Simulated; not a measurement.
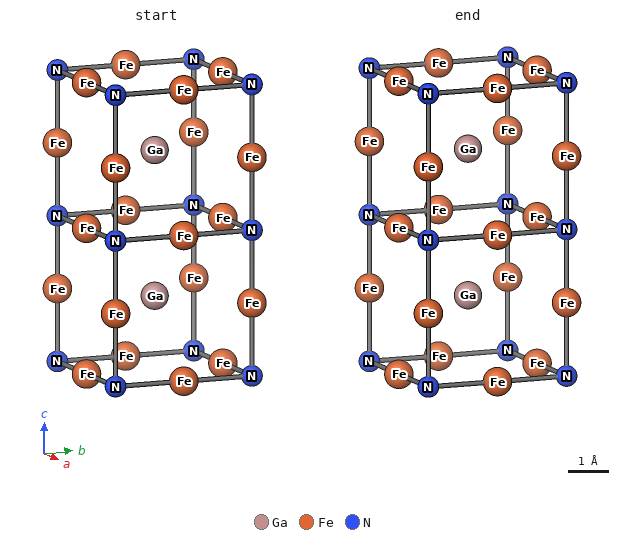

The structure of crystalline GaFe$_{3}$N (set up in Pm-3m) before (left) and after (right) a relaxation, at one scale.

A ball-and-stick model of the cell of the calculation, seen slightly off an axis.

Case: antiferromagnetic, doubled cell, propagation vector (0, 0, 1/2).

Theory: DFT PBE, scalar-relativistic, plane waves, PAW.

The input:
```yaml
crystal:
  lattice:
    - [3.728742, 0.0, 0.0]
    - [0.0, 3.728742, 0.0]
    - [0.0, 0.0, 7.457484]
  atoms:
    - { symbol: Ga, position: [0.5, 0.5, 0.25] }
    - { symbol: Fe, position: [0.5, 0.0, 0.0], spin: 4.0 }
    - { symbol: Fe, position: [0.0, 0.5, 0.0], spin: 4.0 }
    - { symbol: Fe, position: [0.0, 0.0, 0.25], spin: 4.0 }
    - { symbol: "N", position: [0.0, 0.0, 0.0] }
    - { symbol: Ga, position: [0.5, 0.5, 0.75] }
    - { symbol: Fe, position: [0.5, 0.0, 0.5], spin: -4.0 }
    - { symbol: Fe, position: [0.0, 0.5, 0.5], spin: -4.0 }
    - { symbol: Fe, position: [0.0, 0.0, 0.75], spin: -4.0 }
    - { symbol: "N", position: [0.0, 0.0, 0.5] }
basis:
  ecutwfc: 420
kpoints:
  mp_grid: { grid: [10, 10, 5] }
hamiltonian:
  xc: pbe
scf:
  occupations: { method: gaussian, width: 0.1 }
  lower_state_search: "off"
output:
  forces: true
  stress: true
  eigenvalues: true
  populations: true
magnetization:
  spin_polarized: true
relax:
  adjacent_minimum: "off"
  f_tol: 0.01
  max_steps: 60
  cell: { stress_tol: 0.05 }
```

Run as
```bash
dft run input.yaml --threads 1 --pin off --max-ram 2560MiB --backend cpu --events-out ev --progress --plain --runs-dir out
```

Summarise the run.

Answer. The run was cut off at its time limit before the relaxation converged, so the last structure is only a point on the way. The largest moves relative to the cell, 0.005 Å, are those of Fe2, Fe3, Fe7 and Fe8. Fe2 goes along −c. By element the largest moves are Fe 0.005 Å, Ga 0.004 Å, N 0.002 Å. The drawn cell changes as follows: a = b 3.729 → 3.779 Å (+1.3 %), c 7.457 → 7.504 Å (+0.6 %); the volume changes by +3.3 %. Some distances before and after: Fe2–Fe3 2.637 → 2.672 Å, Fe2–N5 1.864 → 1.889 Å, Fe2–Fe9 2.637 → 2.657 Å, Fe4–N5 1.864 → 1.878 Å. The space group (tolerance 0.01 Å) goes from Pm-3m (No. 221) to P4mm (No. 99). After 3 geometry steps the energy has fallen by 5.9 meV per atom. The largest force component goes from 0.071 to 0.017 eV/Å. The pressure goes from 5.57 to 0.01 GPa.

The PBE cell relaxation behind this (10 atoms in its input) was stopped at its time limit after 8.5 min of wall time on one thread of Arm Neoverse V2, with a peak memory of 0.97 GiB. The host was shared with other jobs. The program was a development build.
